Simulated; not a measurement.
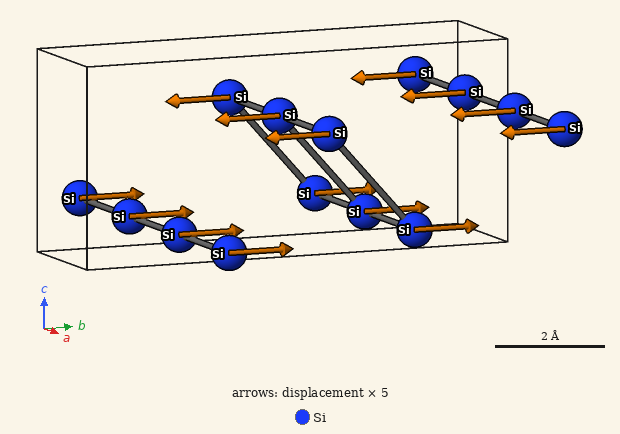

This is a relaxation of solid Si (set up in Cmcm). The starting structure is drawn; orange arrows show the displacements (the part carried along by the change of the cell is left out), 5 times their true length.

A ball-and-stick model of the conventional cell (2 times the calculation's cell), repeated 3 × 1 × 1 with one cell outlined, seen slightly off an axis. Lengths and directions refer to the drawn axes.

Case: 2 of 2 Ca taken out, relaxed.

Computed with an electronic-structure code, DFT PBE, scalar-relativistic, plane waves, PAW.

The input:
```yaml
crystal:
  lattice:
    - [1.1725365647, -4.2299588284, 0.0]
    - [1.1725365647, 4.2299588284, 0.0]
    - [0.0, 0.0, 3.802022836]
  atoms:
    - { symbol: Si, position: [0.8986194932, 0.1013805068, 0.25] }
    - { symbol: Si, position: [0.1013805068, 0.8986194932, 0.75] }
basis:
  ecutwfc: 420
kpoints:
  mp_grid: { grid: [16, 16, 10] }
hamiltonian:
  xc: pbe
scf:
  occupations: { method: gaussian, width: 0.1 }
output:
  forces: true
  stress: true
  eigenvalues: true
  write_density: true
  write_potential: true
  elf: true
  volumetric_format: npy
relax:
  adjacent_minimum: "off"
  f_tol: 0.025
  max_steps: 70
  cell: { stress_tol: 0.12 }
```

Run as
```bash
dft run input.yaml --threads 2 --pin off --max-ram 5120MiB --backend cpu --events-out ev --progress --plain --runs-dir out
```

**Describe the change and its energy.**

The energy falls by 215 meV per atom in 11 accepted moves (14 points after the start). The largest force component goes from 0.48 to 0.0016 eV/Å. The pressure goes from −1.61 to 0.00 GPa. The line search rejected the trial steps at points 5, 11 of the run, counted from 0. At 1 point the geometry stayed and the basis and grid were re-selected for the new cell (energy shift of 0.3 meV per atom at most each time). The largest moves relative to the cell, 0.26 Å, are those of Si1 and Si2. Si1 goes along +b. The volume changes by −19.4 %, with a 2.345 → 2.661 Å (+13.5 %), b 8.460 → 6.615 Å (−21.8 %), c 3.802 → 3.452 Å (−9.2 %). Some distances before and after: Si1–Si2 3.363 → 2.614 Å, Si1–Si1 2.345 → 2.661 Å, Si1–Si2 (another image) 2.561 → 2.541 Å. New near contacts form, among them: Si1–Si2 (3.36 → 2.61 Å). Among the angles between lasting bonds that change: Si2–Si1–Si2 95.9° → 85.6°. The space group stays Cmcm (No. 63). The run took 45 s on 2 threads of INTEL(R) XEON(R) PLATINUM 8581C CPU @ 2.10GHz (Emerald Rapids) (shared host), peak memory 0.54 GiB.
